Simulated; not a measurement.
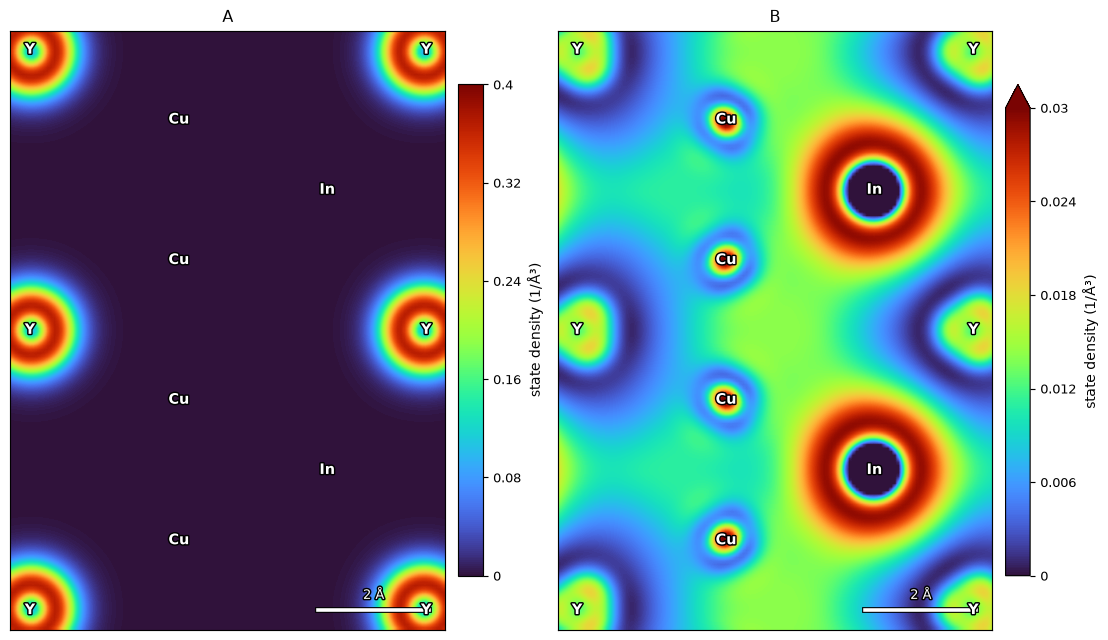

YInCu$_{4}$: densities of the states in two energy windows, on the (101) plane of the conventional cell.

Space group F-43m; the calculation finds a residual pressure of about 4 GPa at this fixed cell. The cell comes from a database of computed structures, not from a measurement.

Computed with DFT PBE, scalar-relativistic, plane waves, PAW.

The plotted fields are those of the smooth pseudo-waves, so they aren't physical inside the PAW spheres.

Q: The windows, about the Fermi level, are −22.70 to −22.61 eV and −9.2 to −6.2 eV. Which panel shows which?

A: Panel A: −22.70 to −22.61 eV, a separate group of bands (semicore or deep states), mainly Y 4p (over 95 %).
Panel B: −9.2 to −6.2 eV, the lower third of the occupied valence band, mainly Cu 4s (40 %), In 5s (30 %) and Y 5s (10 %).
The characters are Löwdin shares on a minimal set of atomic orbitals.

Run time: 25 s on 2 threads of Arm Neoverse N1 (shared host), peak memory 0.47 GiB.
